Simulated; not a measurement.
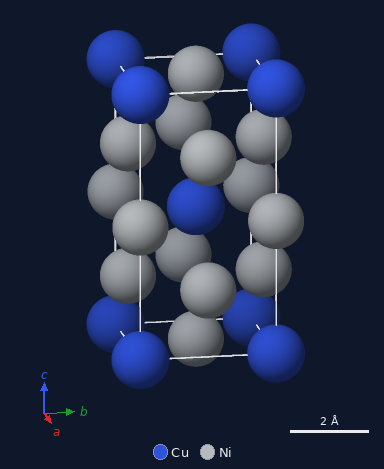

The crystal in a spheres-only representation, seen slightly off an axis. The parallelepiped is the conventional unit cell.

Size of the cell: a = 3.548 Å, b = 3.548 Å, c = 7.065 Å, α = 90.00°, β = 90.00°, γ = 90.00°.

**Which formula follows from counting the atoms?**

CuNi₃. The cell holds 2 Cu, 6 Ni, counting shared atoms by their share.

**To which lattice type does it belong?**

Body-centred tetragonal.

**Give the space group.**

I4/mmm (No. 139), with Cu on 2a, Ni on 4d and Ni on 2b.

Its origin is a structure listed in the Materials Project. The geometry comes from a coarse first relaxation with DFT PBE, scalar-relativistic, plane waves, PAW.

The PBE cell relaxation behind this (4 atoms in its input) took 69 s on one thread of Intel Xeon Platinum 8488C (Sapphire Rapids), with a peak memory of 0.53 GiB. The host was shared with other jobs. The program was a development build.
